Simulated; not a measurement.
Ag: several calculations on one system

### Relaxation

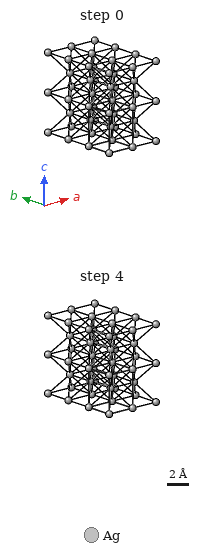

The structure of crystalline Ag (set up in I4/mmm) before (top) and after (bottom) a relaxation, at one scale.

Style: ball-and-stick. Shown: the cell of the calculation, repeated 2 × 3 × 2 with one cell outlined, from a free direction.

Case: biaxial strain in the a-b plane of +3.0 %; c and atoms relaxed.

Level of theory: DFT PBE, scalar-relativistic, plane waves, PAW.

Input
```yaml
crystal:
  lattice:
    - [2.1359615863, 2.1359615863, 0.0]
    - [-2.1359615863, 2.1359615863, 0.0]
    - [0.0, 0.0, 4.0728432577]
  atoms:
    - { symbol: Ag, position: [0.0, 0.0, 0.0] }
    - { symbol: Ag, position: [0.5, 0.5, 0.5] }
basis:
  ecutwfc: 420
kpoints:
  mp_grid: { grid: [18, 18, 12] }
hamiltonian:
  xc: pbe
scf:
  occupations: { method: gaussian, width: 0.1 }
output:
  forces: true
  stress: true
  eigenvalues: true
  write_density: true
  write_potential: true
  elf: true
  volumetric_format: npy
relax:
  adjacent_minimum: "off"
  f_tol: 0.008
  max_steps: 40
  cell: { stress_tol: 0.015, fix: [a, b, gamma] }
```

Command:
```bash
dft run input.yaml --threads 1 --pin off --max-ram 2560MiB --backend cpu --events-out ev --progress --plain --runs-dir out
```

> Describe what moved and what it gained.

The atoms keep their places relative to the cell (all moves are under 0.005 Å). The drawn cell changes as follows: a = b unchanged at 3.021 Å, c 4.073 → 3.967 Å (−2.6 %); the volume changes by −2.6 %. Some distances before and after: Ag1–Ag2 2.951 → 2.915 Å. The space group stays I4/mmm (No. 139). Over 3 accepted moves (4 points after the start) the energy falls by 3.6 meV per atom. All forces vanish by symmetry, so only the cell relaxes. The pressure goes from −3.24 to −1.14 GPa. The SCF was repeated once at an unchanged geometry on a basis and grid sized afresh for the cell, which shifted the energy by 0.2 meV per atom at most.

### Relaxation

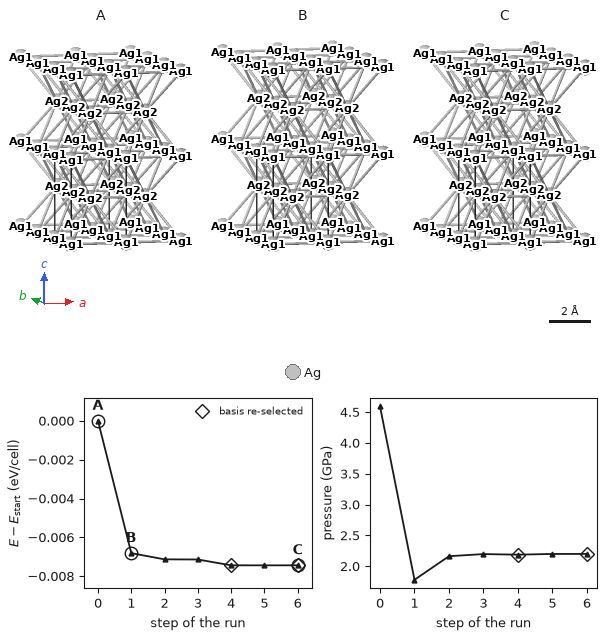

Frames of a relaxation of crystalline Ag (set up in I4/mmm), marked on the history of the run. Style: ball-and-stick. Shown: the cell of the calculation, repeated 2 × 3 × 2 with one cell outlined, slightly off an axis.

Case: biaxial strain in the a-b plane of -3.0 %; c and atoms relaxed.

The calculation used DFT PBE, scalar-relativistic, plane waves, PAW.

The input:
```yaml
crystal:
  lattice:
    - [2.0115366395, 2.0115366395, 0.0]
    - [-2.0115366395, 2.0115366395, 0.0]
    - [0.0, 0.0, 4.2221531938]
  atoms:
    - { symbol: Ag, position: [0.0, 0.0, 0.0] }
    - { symbol: Ag, position: [0.5, 0.5, 0.5] }
basis:
  ecutwfc: 420
kpoints:
  mp_grid: { grid: [18, 18, 12] }
hamiltonian:
  xc: pbe
scf:
  occupations: { method: gaussian, width: 0.1 }
output:
  forces: true
  stress: true
  eigenvalues: true
relax:
  adjacent_minimum: "off"
  f_tol: 0.008
  max_steps: 40
  cell: { stress_tol: 0.015, fix: [a, b, gamma] }
```

Launched with:
```bash
dft run input.yaml --threads 1 --pin off --max-ram 2560MiB --backend cpu --events-out ev --progress --plain --runs-dir out
```

What happens along the run?

Answer. The atoms keep their places relative to the cell (all moves are under 0.005 Å). The volume changes by +2.3 %, with a = b unchanged at 2.845 Å, c 4.222 → 4.320 Å (+2.3 %). Some distances before and after: Ag1–Ag2 2.916 → 2.951 Å. The space group stays I4/mmm (No. 139). The energy falls by 7.4 meV per cell of the calculation in 4 accepted moves (6 points after the start). All forces vanish by symmetry, so only the cell relaxes. Pressure: 4.59 GPa at the start and 2.20 GPa at the end. The SCF was repeated twice at an unchanged geometry on a basis and grid sized afresh for the cell, which shifted the energy by 0.3 meV per cell of the calculation at most. From step 0 to 1: volume +2.8 %, energy −6.8 meV per cell of the calculation. From step 1 to 6: volume −0.5 %, energy −0.6 meV per cell of the calculation.

### Series

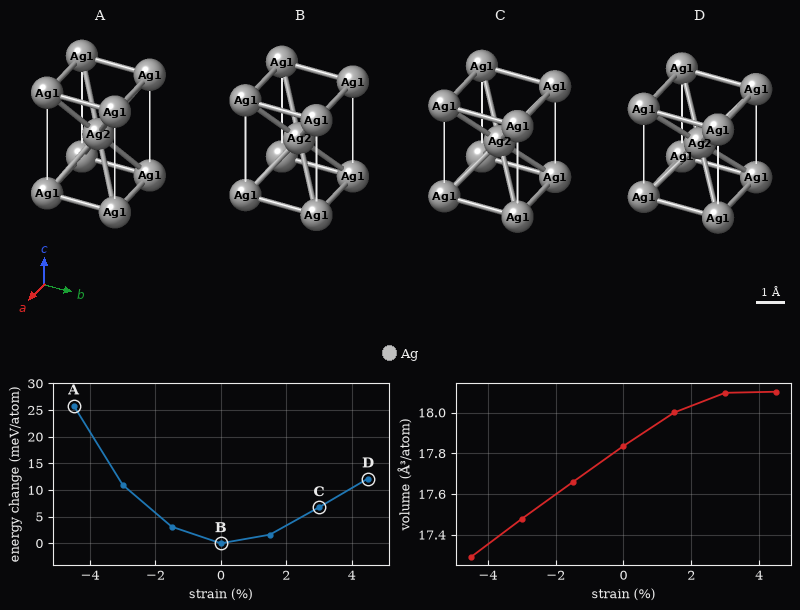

Members of a series of calculations on a crystal of Ag (set up in Fm-3m), marked on the first curve. A ball-and-stick model of the cell of the calculation, seen from a free direction.

The calculation used DFT PBE, scalar-relativistic, plane waves, PAW. Settings: plane-wave cutoff 420 eV; k-point mesh 18 × 18 × 12; occupations gaussian; smearing width 0.1 eV; no spin polarisation.

**Describe the series.**

Biaxial strain in the a–b plane, c and atoms relaxed. A (strain −4.5 %): energy change 25.9 meV/atom, volume 17.29 Å³ per atom. B (strain 0.0 %): energy change 0.0 meV/atom, volume 17.84 Å³ per atom. C (strain 3.0 %): energy change 6.8 meV/atom, volume 18.10 Å³ per atom. D (strain 4.5 %): energy change 12.2 meV/atom, volume 18.10 Å³ per atom. The rest compares A with D. Cell: a = b 2.801 → 3.065 Å (+9.4 %), c 4.408 → 3.855 Å (−12.6 %). Volume +4.7 %. Among the bonded contacts that change: Ag–Ag 2.801 → 3.065 Å, Ag–Ag 2.963 → 2.900 Å.

Wall times with 2 atoms in the input, where recorded: PBE single point, 6.4 s; PBE cell relaxation (6 runs), 29 to 46 s each. They ran on one thread of Intel Xeon 6975P-C (Granite Rapids). This isn't a like-for-like benchmark. The hosts were shared, so the times are rough. The program was a development build.
